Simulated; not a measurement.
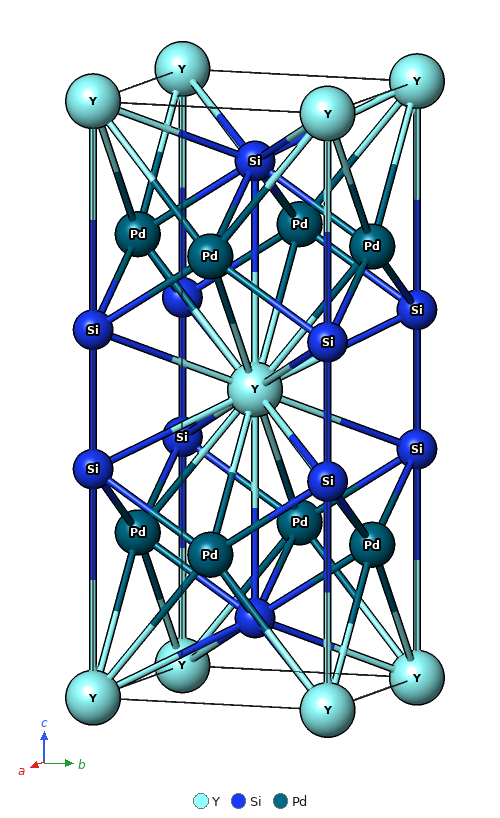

This ball-and-stick model is shown slightly off an axis. The edges of the conventional unit cell are marked. Cell: a = 4.16 Å, b = 4.16 Å, c = 9.97 Å, α = 90.00°, β = 90.00°, γ = 90.00°.

It derives from a structure as deposited in the Crystallography Open Database. Earlier steps of the study may have refined or changed the cell and positions. An electronic-structure calculation with the program was run on it.

Q: Notes on the structure:

A: Its composition is YSi2Pd2. Symmetry: I4/mmm (No. 139), body-centred tetragonal lattice. The prototype is ThCr₂Si₂ type. Atoms per cell: 10 (2 Y, 4 Si, 4 Pd). The neighbours of Y are ten Si and eight Pd (about 3.2 to 3.8 Å to Si, 3.2 Å to Pd). About every Si there are five Y, four Pd and one Si (about 3.2 to 3.8 Å to Y, 2.5 Å to Pd, 2.3 Å to Si). Not all metal-metal contacts are counted. The bonds build a three-dimensional framework.

The calculation used an electronic-structure code, DFT PBE, scalar-relativistic, plane waves, PAW, with a basis cut at 420 eV, k-points about 0.18 Å⁻¹ apart, Gaussian smearing of 0.1 eV, no spin polarisation.

Q: How large a gap does the method give, if there is one?

A: A metal: bands cross the Fermi level.

Q: Predict the Bader charges.

A: Y +1.69 e; Si -0.05 e; Pd -0.79 e.

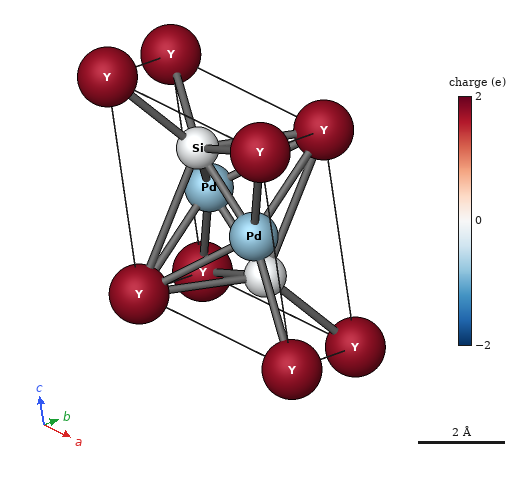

The atoms coloured by those charges. The run's cell of 5 atoms is drawn in a reduced setting, so axes and origin can differ from the first picture.

Q: Is this the optimised geometry for these settings?

A: Yes. All forces vanish to within 0.01 eV/Å. The pressure is 0.0 GPa, close to zero.

Timing: the PBE single point behind this (5 atoms in its input) took 2 min of wall time on one thread of Arm Neoverse V2, with a peak memory of 1.1 GiB. Command: `dft run input.yaml --threads 1 --pin off --max-ram 2560MiB --backend cpu --events-out ev --progress --plain --runs-dir out`. The host was shared, and the program was a development build.
